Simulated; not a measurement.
Here is a crystal structure:

Space group P6_3/mmc (No. 194). a = 2.504 Å, b = 2.504 Å, c = 7.073 Å, α = 90.00°, β = 90.00°, γ = 120.00°
```tsv
atom	site	symmetry	x	y	z
B	2c	-6m2	0.3333	0.6667	0.2500
N	2d	-6m2	0.3333	0.6667	0.7500
```

Q: Summarise the structure in words.

A: Formula: BN. Space group P6_3/mmc (No. 194), lattice primitive hexagonal. In the cell are 2 B, 2 N, which makes 2 formula units. B is coordinated by three N in a trigonal planar arrangement at 1.45 Å. Around each N lie three B in a trigonal planar arrangement at 1.45 Å. The contacts within bonding distance build BN layers parallel to (001).

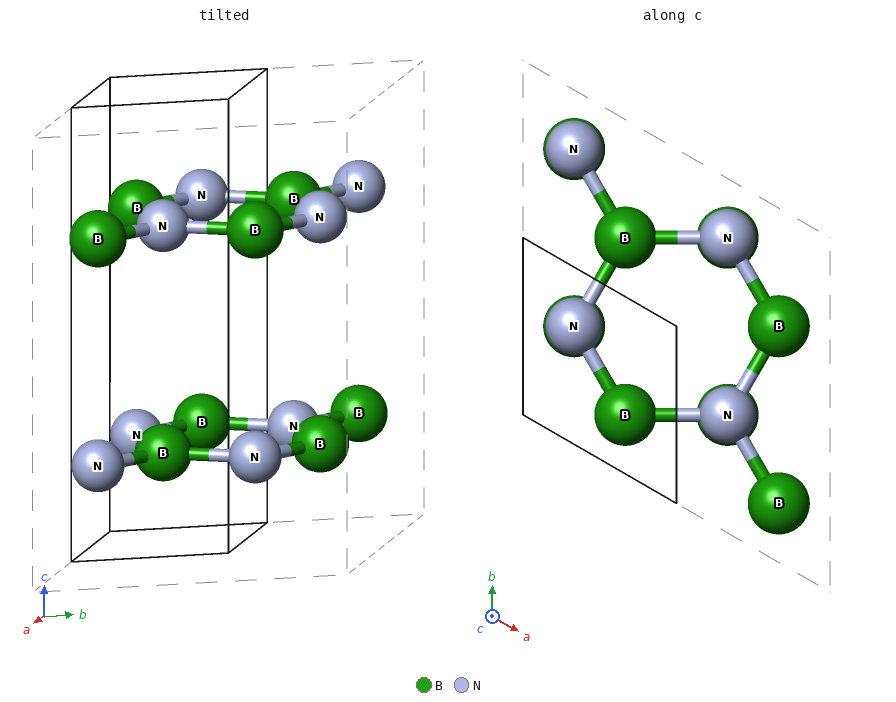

Structure drawing (ball-and-stick), viewed slightly off an axis and along the c axis. The picture spans 2×2×1 cells, one conventional unit cell being drawn with solid lines.

The structure comes from a structure listed in the Materials Project. Earlier steps of the study may have refined or changed the cell and positions. An electronic-structure calculation with the program was run on it.

Time and hardware: a run of the calculation behind this (4 atoms in its input, 2 SCF iterations) needed 3.2 s (wall time) on one thread of Arm Neoverse V2, with a peak memory of 0.29 GiB. The host was shared with other jobs. The program was a development build.
